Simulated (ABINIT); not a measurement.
# Geometry relaxation, with input and output: AlN

The run: geometry relaxation of AlN (P6₃mc, 4 atoms in the cell). Method and program: Kohn-Sham DFT of a periodic cell, PBE with D3(BJ), JTH PAW PBE v2.0, no spin polarisation (ABINIT 10.8.3).

The structure derives from an entry of the Crystallography Open Database. The input holds or restrains some coordinates.

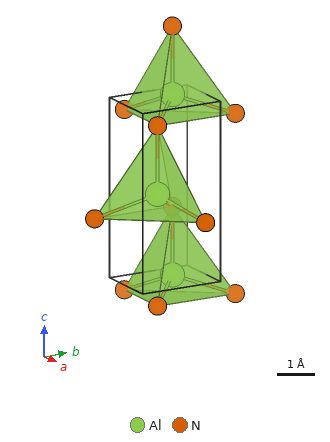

*The input geometry (polyhedral view of the cell of the calculation, seen slightly off an axis; polyhedra are completed across the faces of the cell). An atom can appear more than once, as a periodic image.*

Input:
```python
import json, os
import numpy as np
from ase.constraints import FixSymmetry
from ase.optimize import BFGS
from ase.filters import FrechetCellFilter
from ase.units import GPa
from ase.calculators.mixing import SumCalculator
from dftd3.ase import DFTD3
from ase.calculators.abinit import Abinit, AbinitProfile
from ase import Atoms

atoms = Atoms(['Al', 'Al', 'N', 'N'],
              cell=[[3.113, 0.0, 0.0], [-1.5565, 2.695937082, 0.0], [0.0, 0.0, 4.981]],
              scaled_positions=[[0.6666666667, 0.3333333333, 0.5], [0.3333333333, 0.6666666667, 0.0], [0.6666666667, 0.3333333333, 0.88], [0.3333333333, 0.6666666667, 0.38]],
              pbc=True)

profile = AbinitProfile(command='abinit', pp_paths=[os.path.abspath('pseudos')])
params = dict(
    pps='pawxml', xc='PBE',
    chksymtnons=0,
    tolsym=1e-05,
    ecut=707.496,
    pawecutdg=1306.1465,
    pawxcdev=0,
    kptopt=1,
    ngkpt=[8, 8, 5],
    nshiftk=1,
    shiftk=[0.0, 0.0, 0.0],
    ixc=11,
    nband=12,
    occopt=3,
    tsmear=0.05,
    nstep=100,
    tolvrs=1e-09,
    prtwf=0,
    prtden=0,
    ecutsm=0.5,
)

atoms.calc = SumCalculator([Abinit(profile=profile, directory='run', **params), DFTD3(method='pbe', damping='d3bj')])
atoms.set_constraint(FixSymmetry(atoms, symprec=1e-4))
opt = BFGS(FrechetCellFilter(atoms), trajectory='opt.traj')
converged = opt.run(fmax=0.05, steps=30)
print('converged', converged)
print('cell (A)', np.round(atoms.cell[:], 5).tolist())
energy = atoms.get_potential_energy()
forces = atoms.get_forces()
stress = atoms.get_stress()
print(f'energy {energy:.6f} eV')
print('forces (eV/A)')
print(np.round(forces, 5))
print('stress (GPa, Voigt, tension positive)', np.round(stress / GPa, 4))
json.dump(dict(energy=energy, forces=forces.tolist(), stress=stress.tolist(), cell=atoms.cell.tolist(), frac=atoms.get_scaled_positions(wrap=False).tolist()), open('results.json', 'w'))
```

File abinit.in:
```
chksymtnons 0
ecut 707.496 eV
ecutsm 0.5
ixc 11
kptopt 1
natom 4
nband 12
ngkpt
8 8 5
nshiftk 1
nsppol 1
nstep 100
occopt 3
pawecutdg 1306.1465 eV
pawxcdev 0
prtden 0
prtwf 0
shiftk
0.0 0.0 0.0
tolsym 1e-05
tolvrs 1e-09
tsmear 0.05 eV
#Definition of the unit cell
acell
1.00000000000000 1.00000000000000 1.00000000000000 Angstrom
rprim
3.11216019608499 0.00000000000000 0.00000000000000
-1.55608009804250 2.69520979045636 0.00000000000000
0.00000000000000 0.00000000000000 4.98414352049048
chkprim 0 # Allow non-primitive cells
#Definition of the atom types
ntypat 2
znucl 7 13
#Enumerate different atomic species
typat
 2 2 1 1
pseudos "./pseudos/N.GGA_PBE-JTH.xml,
./pseudos/Al.GGA_PBE-JTH.xml"
#Definition of the atoms
xcart
2.94056521545985 1.69773611837585 4.70109139123441
0.00000000029406 3.39547223692147 -0.00824172156145
2.94056521545985 1.69773611837585 8.29666800008216
0.00000000029406 3.39547223692147 3.58733488728630
chkexit 1 # abinit.exit file in the running directory terminates after the current SCF
```

Run as:
```bash
python run.py
```

The program's output:
```
Step          Energy          fmax
BFGS:    0     -666.963241        0.129999
BFGS:    1     -666.964111        0.074633
BFGS:    2     -666.964573        0.001902
converged True
cell (A) [[3.11216, 0.0, 0.0], [-1.55608, 2.69521, 0.0], [0.0, 0.0, 4.98414]]
energy -666.964573 eV
forces (eV/A)
[[ 0.      0.     -0.0019]
 [ 0.      0.     -0.0019]
 [ 0.      0.      0.0019]
 [ 0.      0.      0.0019]]
stress (GPa, Voigt, tension positive) [-0.0021 -0.0021 -0.0131 -0.      0.     -0.    ]
```

Trajectory as extended XYZ (Å, eV, eV/Å), 3 frames, from step=0 to step=2:
```
4
Lattice="3.1130 0.0000 0.0000 -1.5565 2.6959 0.0000 0.0000 0.0000 4.9810" Properties=species:S:1:pos:R:3:forces:R:3 step=0 energy=-666.96324
Al    1.5565    0.8986    2.4905    0.0000   0.0000  -0.1300
Al    0.0000    1.7973    0.0000    0.0000   0.0000  -0.1300
N     1.5565    0.8986    4.3833    0.0000   0.0000   0.1300
N     0.0000    1.7973    1.8928    0.0000   0.0000   0.1300
4
Lattice="3.1126 0.0000 0.0000 -1.5563 2.6956 0.0000 0.0000 0.0000 4.9823" Properties=species:S:1:pos:R:3:forces:R:3 step=1 energy=-666.96411
Al    1.5563    0.8985    2.4893    0.0000   0.0000  -0.0746
Al    0.0000    1.7971   -0.0019    0.0000   0.0000  -0.0746
N     1.5563    0.8985    4.3863    0.0000   0.0000   0.0746
N     0.0000    1.7971    1.8951    0.0000   0.0000   0.0746
4
Lattice="3.1122 0.0000 0.0000 -1.5561 2.6952 0.0000 0.0000 0.0000 4.9841" Properties=species:S:1:pos:R:3:forces:R:3 step=2 energy=-666.96457
Al    1.5561    0.8984    2.4877    0.0000   0.0000  -0.0019
Al    0.0000    1.7968   -0.0044    0.0000   0.0000  -0.0019
N     1.5561    0.8984    4.3904    0.0000   0.0000   0.0019
N     0.0000    1.7968    1.8983    0.0000   0.0000   0.0019
```

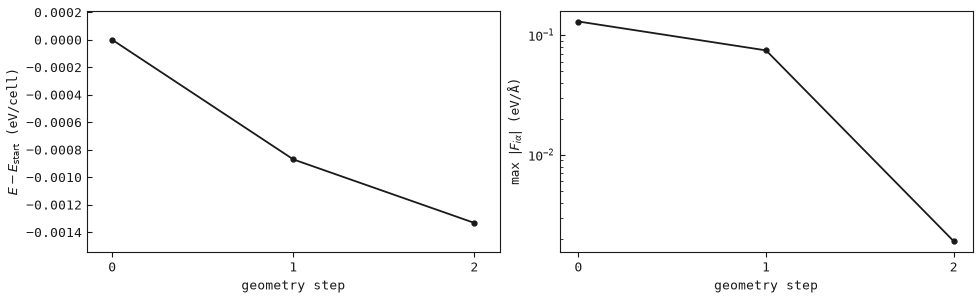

*Progress of the restrained relaxation, step by step (steps are counted from 0).*

The largest moves relative to the cell, 0.004 Å, are those of Al1, Al2, N3 and N4. By element the largest moves are Al 0.004 Å, N 0.004 Å. Among the contacts that change: Al1–N3 1.893 → 1.903 Å. The space group stays P6_3mc (No. 186). Over 2 geometry steps the energy falls by 1.3 meV per cell of the calculation. The largest force component goes from 0.13 to 0.0019 eV/Å. (Atoms are counted from 1 in the order of the input.)

Summary:

- outcome: converged under the restraints of the input
- space group (tolerance 0.01 Å): P6₃mc (186)
- electrons treated: 16
- free energy: −666.9647 eV
- dispersion energy: −1.0725 eV
- gap on the k-point mesh: 4.18 eV
- pressure: 0.01 GPa
- final volume: 41.81 Å³
- largest force (length of the vector) at the end, held atoms and coordinates included: 0.002 eV/Å
- final cell: a = 3.112 Å, b = 3.112 Å, c = 4.984 Å, α = 90.00°, β = 90.00°, γ = 120.00°
- hardware: 1 thread of Arm Neoverse V1, 24 GiB of memory available, shared host
- wall time: 75 s
- peak memory: 0.11 GiB
